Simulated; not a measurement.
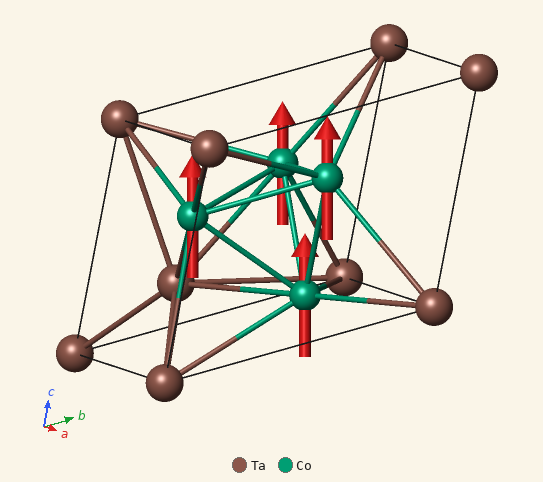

An orthographic ball-and-stick view of the structure, slightly off an axis. The outline marks the simulation cell. Arrows are the site magnetic moments above 0.25 μB; longer means larger, and red and blue are up and down (without spin-orbit coupling the axis itself is arbitrary).

This is the state reached for TaCo2. Setup: DFT PBE, scalar-relativistic, plane waves, PAW; plane waves to 420 eV, a 10×10×10 mesh of k-points, Gaussian smearing of 0.1 eV, collinear spins.

> What is the magnetic arrangement?

Ferromagnetic (within this cell). Site moments: 4 Co +0.4 μB. The net spin moment of the whole cell is 1.3 μB.

Its origin is a structure as deposited in the Crystallography Open Database. Earlier steps of the study may have refined or changed the cell and positions. A calculation with the program used it as input.

Cost: the run behind this (6 atoms in its input, 3 SCF iterations) needed 73 s (wall time) on one thread of Intel Xeon 6975P-C (Granite Rapids), with a peak memory of 0.63 GiB. The host was shared, so the time is rough. The program was a development build.
